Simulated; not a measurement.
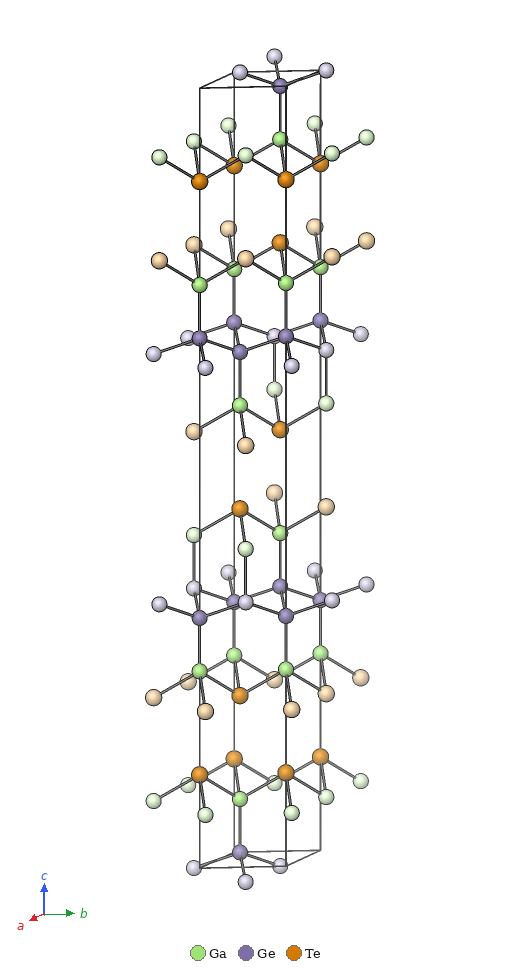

The figure gives a ball-and-stick picture of the atoms, viewed slightly off an axis. The edges of the conventional unit cell are marked. Bonded atoms from the next cells complete the picture, in fainter colours.

GaGeTe, space group R-3m (No. 166), a = 3.820 Å, b = 3.820 Å, c = 35.004 Å, α = 90.00°, β = 90.00°, γ = 120.00°. The cell started as a structure listed in the Materials Project. The cell was then strained or its atoms displaced on purpose. The program was used for an electronic-structure calculation on it.

This one geometry was computed with an electronic-structure code (DFT, plane waves, PAW) at three levels of theory: r2SCAN, PBE and HSE06.

Which level gives the highest pressure at this volume, and what does that say about its equilibrium volume?

Answer. Highest: PBE (9.6 GPa), which points to the largest equilibrium volume. Lowest, with the smallest volume: r2SCAN (7.7 GPa). Levels within 0.5 GPa of each other can't be told apart.

How does the band gap change with the level of theory?

Answer. PBE: a gap of 0.46 eV, indirect; r2SCAN: a gap of 0.74 eV, indirect; HSE06: a gap of 1.08 eV, indirect.

Collect the results in a table.

Answer.
| level | cutoff (eV) | k-mesh of the run's cell | gap (eV) | pressure (GPa) |
| --- | --- | --- | --- | --- |
| r2SCAN | 500 | 8×8×8 | 0.74 | 7.7 |
| PBE | 420 | 8×8×8 | 0.46 | 9.6 |
| HSE06 | 420 | 4×4×4 | 1.08 | 8.5 |

Gaps are taken on the k-mesh or band path of each run.

Wall times with 6 atoms in the input: PBE single point, 8.7 s; r2SCAN single point, 24 s; HSE06 single point, 3 min. They ran on 4 threads of Arm Neoverse V1. Launch command: `dft run input.yaml --threads 4 --pin off --max-ram 4608MiB --backend cpu --events-out ev --progress --plain --runs-dir out`. Each time covers all that its run computed. The hosts were shared, and the program was a development build.
